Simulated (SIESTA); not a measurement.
# Energy of BaTe along an even scaling of the cell

System: BaTe (2 atoms in the cell).
Method: Kohn-Sham DFT of a periodic cell, LDA, PseudoDojo 0.4 standard, converted to PSML, no spin polarisation (SIESTA 5.4.2).

The 7 runs differ only in the geometry, by an even scaling of the cell at fixed fractional positions. The structure derives from an entry of the Crystallography Open Database.

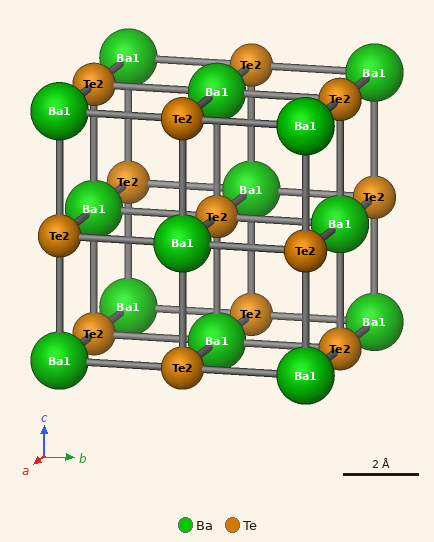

Figure 1. The structure of run 4 (ball-and-stick view of the cell 4 times as large as that of the calculation, set on its symmetry axes, seen slightly off an axis; atoms are numbered from 1 in the order of the input).

### Input of run 4
```
SystemName                      BaTe
SystemLabel                     BaTe
NumberOfSpecies                 2
NumberOfAtoms                   2
%block ChemicalSpeciesLabel
  1  56 Ba
  2  52 Te
%endblock ChemicalSpeciesLabel

LatticeConstant                 1.0 Ang
%block LatticeVectors
     0.0000000000     3.4100000000     3.4100000000
     3.4100000000     0.0000000000     3.4100000000
     3.4100000000     3.4100000000     0.0000000000
%endblock LatticeVectors
AtomicCoordinatesFormat         Fractional
%block AtomicCoordinatesAndAtomicSpecies
     0.0000000000     0.0000000000     0.0000000000  1  Ba
     0.5000000000     0.5000000000     0.5000000000  2  Te
%endblock AtomicCoordinatesAndAtomicSpecies

%block kgrid.MonkhorstPack
    7   0   0  0.0
    0   7   0  0.0
    0   0   7  0.0
%endblock kgrid.MonkhorstPack
XC.Functional                   LDA
XC.Authors                      PW92
PAO.BasisSize                   DZP
PAO.EnergyShift                 0.003 Ry
Mesh.Cutoff                     500 Ry
OccupationFunction              FD
ElectronicTemperature           0.05 eV
MaxSCFIterations                120
SCF.MustConverge                false
SCF.Mixer.Method                Pulay
SCF.Mixer.Weight                0.25
SCF.Mixer.History               8
SCF.DM.Tolerance                5.0e-05
SCF.H.Tolerance                 1.0e-03 eV
WriteForces                     true
Charge.Mulliken                 end
BandLinesScale                  ReciprocalLatticeVectors
%block BandLines
    1    0.000000   0.000000   0.000000  \Gamma
   12    0.500000   0.000000   0.500000  X
    6    0.500000   0.250000   0.750000  W
    4    0.375000   0.375000   0.750000  K
   13    0.000000   0.000000   0.000000  \Gamma
   11    0.500000   0.500000   0.500000  L
    8    0.625000   0.250000   0.625000  U
    4    0.500000   0.250000   0.750000  W
    9    0.500000   0.500000   0.500000  L
    8    0.375000   0.375000   0.750000  K
    1    0.625000   0.250000   0.625000  U
    4    0.500000   0.000000   0.500000  X
%endblock BandLines
%block PAO.Basis
  Ba 5
  n=5 0 2
    4.404 0.000
  n=6 0 2
    9.500 0.000
  n=5 1 2
    5.254 0.000
  n=6 1 1
    9.500
  n=5 2 1
    7.000
  Te 4
  n=5 0 2
    5.613 0.000
  n=5 1 2
    7.253 0.000
  n=4 2 2
    3.260 0.000
  n=5 2 1
    7.253
%endblock PAO.Basis
```

Command:
```bash
siesta < BaTe.fdf > BaTe.out 2>&1
```

Run 2 has the same physical settings and fractional positions; its lattice vectors (Å) are:
```
   0.000000    3.363913    3.363913
   3.363913    0.000000    3.363913
   3.363913    3.363913    0.000000
```

### Results, with one run withheld

| run | volume per atom (Å³) | free energy per atom, from the lowest run given (meV) | pressure (GPa) | gap on the mesh (eV) |
| --- | --- | --- | --- | --- |
| 1 | 37.273 | 51.01 | 4.36 | 1.09 |
| 2 | 38.066 | ? | ? | ? |
| 3 | 38.859 | 17.77 | 2.41 | 1.22 |
| 4 | 39.652 | 8.02 | 1.55 | 1.28 |
| 5 | 40.445 | 2.23 | 0.81 | 1.33 |
| 6 | 41.238 | 0.00 | 0.11 | 1.38 |
| 7 | 42.031 | 1.04 | −0.52 | 1.42 |

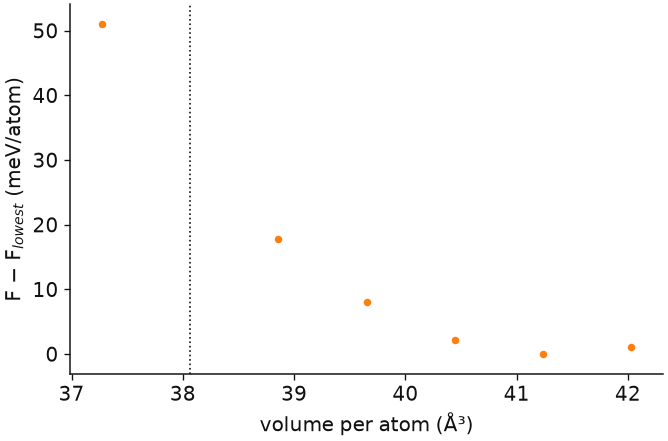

Figure 2. Free energy per atom of the runs given; the dotted line marks run 2.

Estimate the energy of run 2 from the others.

A cubic polynomial in V^(−2/3) (the Birch–Murnaghan form), fitted to the 6 runs given, misses them by at most 0.01 meV per atom. With x = V^(−2/3) − 0.08569 Å⁻², it reads F = 6.0749 + 5853.7 x + 1.4087e+06 x² + 2.892e+06 x³ (meV per atom). At run 2 it gives 31.95 meV per atom, and the run itself gives 31.98. The slope of the fit gives a pressure −dF/dV of 3.34 GPa there, and the run prints 3.35 GPa. The fit has its minimum at 41.371 Å³ per atom, where V d²F/dV² gives 33.5 GPa: the bulk modulus at this level, since symmetry fixes the shape and the positions. The gap on the mesh goes, without turning, from 1.09 eV in run 1 to 1.42 eV in run 7; run 2 has 1.16 eV. These are gaps of this functional on this mesh, which can miss the band edges; they aren't the measured gap.

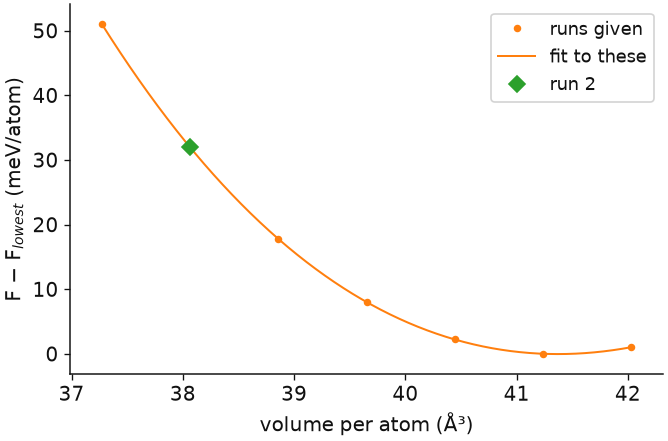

Figure 3. The fit and the withheld run.

### Some lines of the output (run 2)
```
[...]
outcell: Cell volume (Ang**3)        :     76.1315
stepf: Fermi-Dirac step function
siesta: Etot    =     -3616.548993
siesta: FreeEng =     -3616.548993
        iscf     Eharris(eV)        E_KS(eV)     FreeEng(eV)     dDmax    Ef(eV) dHmax(eV)
siesta: E_KS(eV) =            -3616.6269
siesta: E_KS - E_eggbox =     -3616.6269
siesta: Etot    =     -3616.626942
siesta: FreeEng =     -3616.626942
siesta:         Fermi =      -5.516743
siesta: Cell volume =         76.131496 Ang**3
    Orbital volume contribution        =           3.020208 eV
```

Notes: Points of doubt noted for this run: mulliken charges of long orbitals. With a small basis of atomic orbitals these values can differ much from converged plane-wave results.

Wall times with 2 atoms in the input: LDA single point (6 runs), 17 to 19 s each; LDA band structure, 18 s. They ran on one thread of Arm Neoverse V2. Launch command of the longest: `siesta BaTe.fdf > BaTe.out 2>&1`. Each time covers all that its run computed. The hosts were shared, so the times are rough.
